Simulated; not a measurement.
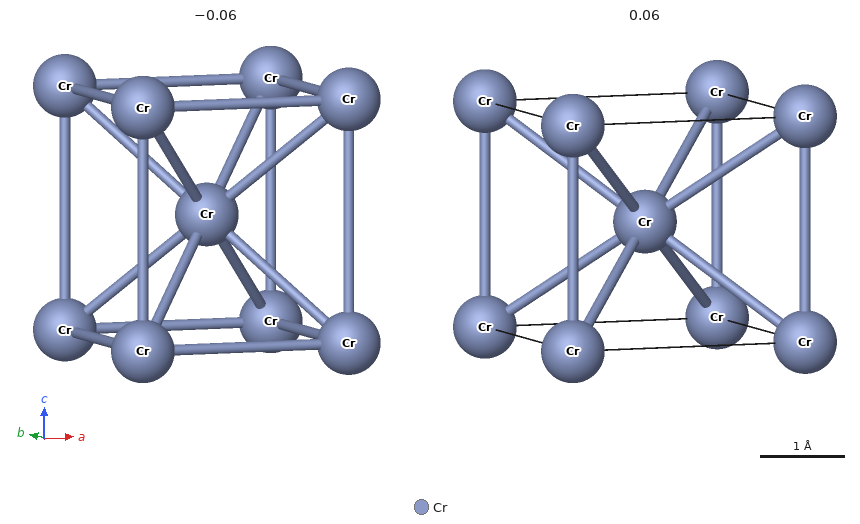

Crystalline Cr (set up in Im-3m), under biaxial strain in the a–b plane (c relaxed, atoms fixed by symmetry), with energies (extrapolated to zero smearing) counted from the relaxed crystal, which is the row at zero. The picture shows the first and the last member. Style: ball-and-stick. Shown: the cell of the calculation, slightly off an axis.

Computed with an electronic-structure code: DFT PBEsol, scalar-relativistic, plane waves, PAW. (plane-wave cutoff 420 eV; k-point mesh 14 × 14 × 14; occupations gaussian; smearing width 0.1 eV; no spin polarisation; force threshold 0.008 eV/Å)

```tsv
strain	energy (meV/atom)	a (Å)	c (Å)
−0.06	168.38	2.645	2.945
−0.04	72.13	2.702	2.889
−0.02	?	?	?
0.0	0.00	2.814	2.814
0.02	15.67	2.871	2.784
0.04	61.34	2.927	2.757
0.06	131.79	2.983	2.727
```

> Fill in the missing row.

A parabola through three neighbouring rows (−0.06, −0.04, 0.0) gives, with Lagrange weights, (−0.3333)(168.38) + (1.0000)(72.13) + (0.3333)(0.00) = 16.01 meV/atom. The calculation gives 17.09 meV/atom (a = 2.758 Å, c = 2.850 Å). The estimate is 1.08 meV/atom too low. From the first member to the last: Cr–Cr 2.645 → 2.983 Å, Cr–Cr 2.945 → 2.727 Å, Cr–Cr 2.381 → 2.512 Å.

The whole series:

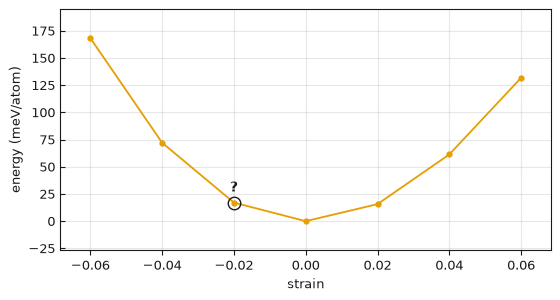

Wall time of the runs with 2 atoms in the input, where recorded: PBEsol single point, 4.2 s; PBEsol cell relaxation (6 runs), 45 to 78 s each. They ran on one thread (processor not recorded). Launch command: `dft run input.yaml --threads 1 --pin off --max-ram 1331MiB --backend cpu --events-out ev --progress --plain --runs-dir out`. This isn't a like-for-like benchmark. The program was a development build.
